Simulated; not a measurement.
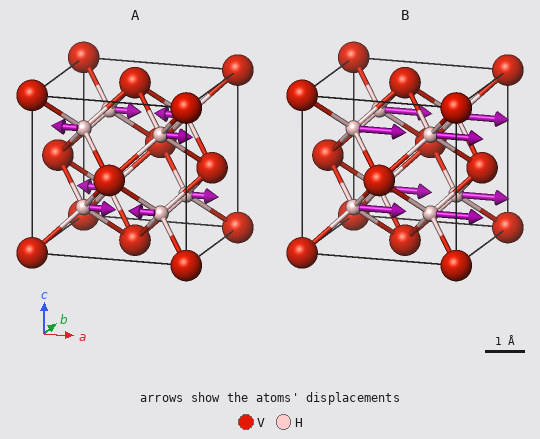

Modes of crystalline VH$_{2}$, space group Fm-3m (No. 225), at the zone centre (one member of each degenerate set). The purple arrows give the relative displacements of the atoms. A ball-and-stick model of the conventional cell (4 times the calculation's cell), seen slightly off an axis. Lengths and directions refer to the drawn axes.

These are results of DFT PBEsol, scalar-relativistic, plane waves, PAW, not measurements.

The frequencies depend somewhat on the k-mesh and the smearing.

Question: Which are infrared-active and which Raman-active?

Answer: A is T₂g, Raman-active by symmetry (1380 cm⁻¹). B is T₁u, infrared-active by symmetry (1200 cm⁻¹). The crystal has a centre of inversion, so no mode is both. In a metal the free carriers screen the infrared response.

Timing: a run of the PBEsol phonon calculation behind this took 24 s of wall time on one thread of Arm Neoverse V2, with a peak memory of 0.6 GiB. The host was shared, and the program was a development build.
